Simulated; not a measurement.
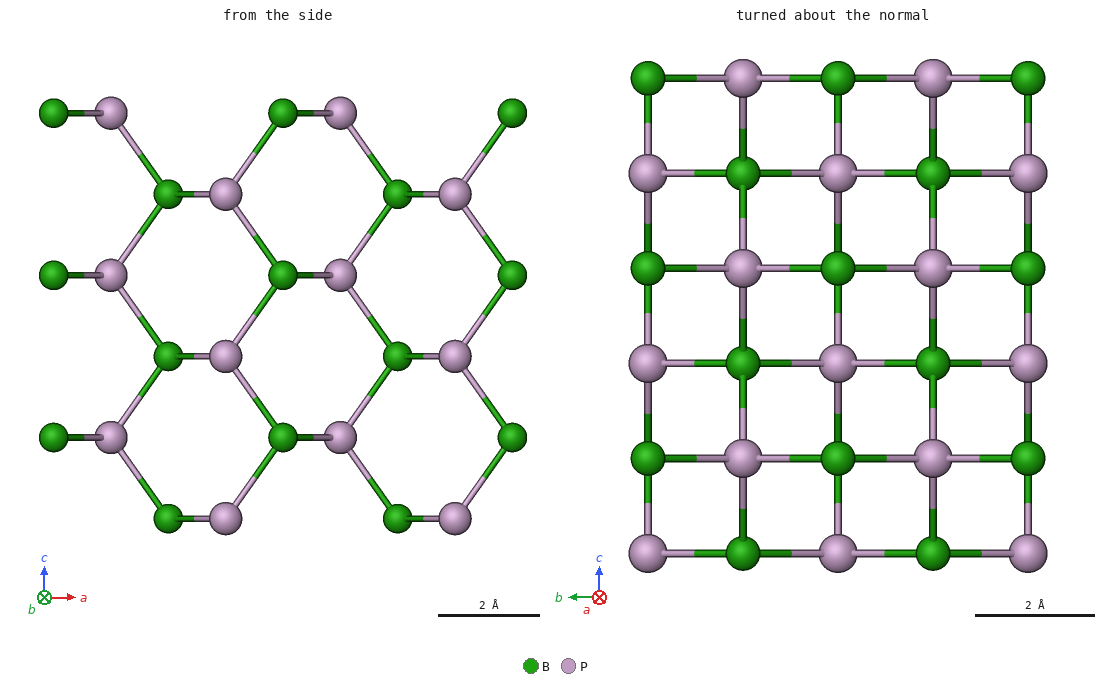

A ball-and-stick picture of a periodic slab, seen from the side and turned about the normal. The surface normal points up in side views; the vacuum is left out. 2×2 cells are drawn in the plane, with atoms at the edges repeated.

The cell holds 6 B, 6 P.

### Which species face the vacuum on either side?

The top face ends in B and P, the bottom face in B and P. The two faces are alike.

### How far does the slab extend along the normal?

About 8 Å from the lowest to the highest atom.

### State the number of planes and their content from above.

Six planes: BP / BP / BP / BP / BP / BP.

The structure was taken from a structure as deposited in the Crystallography Open Database. The crystal was then opened or pressed together across a cut. It was run through an electronic-structure code as a DFT input.

At this level of theory the run's own cell isn't at rest (forces up to 3.0 eV/Å), so its distances can differ from those at equilibrium, the more so the softer the solid.

Timing: the PBE single point behind this (12 atoms in its input) needed 22 s (wall time) on 2 threads of Intel Xeon Platinum 8259CL (Skylake/Cascade Lake), with a peak memory of 0.59 GiB. The host was shared with other jobs. The program was a development build.
